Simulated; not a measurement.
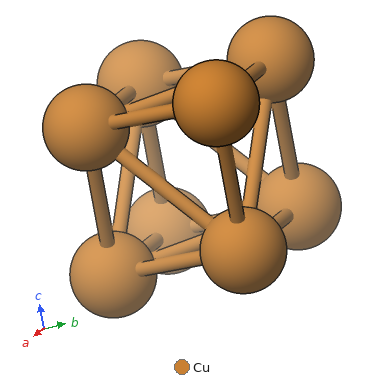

System: Cu, space group Fm-3m (No. 225). The picture shows the cell.

The given structure:
```xyz
1
Lattice="0.0000 1.8075 1.8075 1.8075 0.0000 1.8075 1.8075 1.8075 0.0000" Properties=species:S:1:pos:R:3 pbc="T T T"
Cu    0.0000    0.0000    0.0000
```

Computed with an electronic-structure code: biaxial strain in the xy plane and strain along z of a crystal, fractional coordinates fixed, by plane-wave density functional theory with PAW datasets, free energies less that of the undisturbed cell. Level: PBE, no spin polarisation.

wave cutoff 650 eV; k mesh 22×22×22; occupations Gaussian; smearing width 0.15 eV; k shift (0, 0, 0) (mesh steps); start as given.

Predict the map of the energy change over strain zz and strain xx = yy. The grid: strain zz −0.03, −0.015, 0, 0.015, 0.03 ; strain xx = yy −0.03, −0.015, 0, 0.015, 0.03.

At the origin a neighbouring grid point lies 0.36 meV/atom lower, so the given structure isn't at the minimum of this landscape. The energy change is least, −0.36 meV/atom, at strain zz of 0.015 and strain xx = yy of 0, and largest, 61.44 meV/atom, at strain zz of −0.03 and strain xx = yy of −0.03. Near the origin the softest direction lies along strain zz, turned by about 25° so that strain xx = yy takes the opposite sign; the curvature across the valley is 10.5 times that along it.

Energy change (meV/atom); rows strain xx = yy, columns strain zz:
|  | −0.03 | −0.015 | 0 | 0.015 | 0.03 |
| --- | --- | --- | --- | --- | --- |
| −0.03 | 61.44 | 44.02 | 30.79 | 21.45 | 15.80 |
| −0.015 | 29.35 | 17.44 | 9.30 | 4.67 | 3.29 |
| 0 | 10.38 | 3.49 | 0.00 | −0.36 | 2.20 |
| 0.015 | 2.80 | 0.51 | 1.24 | 4.79 | 10.91 |
| 0.03 | 5.11 | 7.02 | 11.60 | 18.68 | 28.06 |

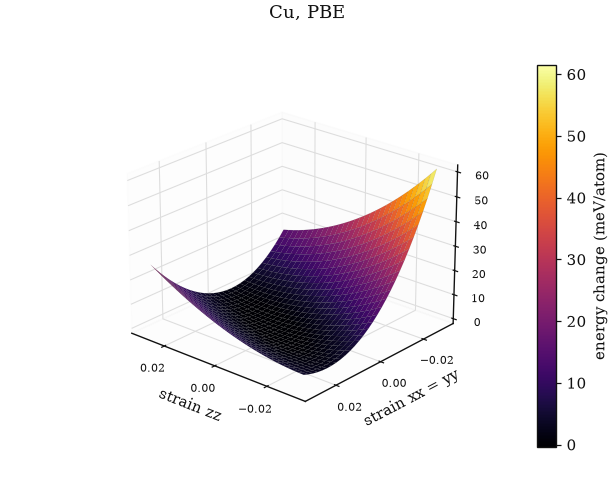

Limits of the calculation: reference crystal is not relaxed.

Run times: 24 of the runs behind this (PBE single point) needed 5.1 to 18 s of wall time each (median 12 s), on one thread of Intel Xeon Platinum 8259CL (Skylake/Cascade Lake). Launch command: `dft run input.yaml --threads 1 --pin off --max-ram 2560MiB --backend cpu --events-out ev --progress --plain --runs-dir out`. The hosts were shared with other jobs. The program was a development build.
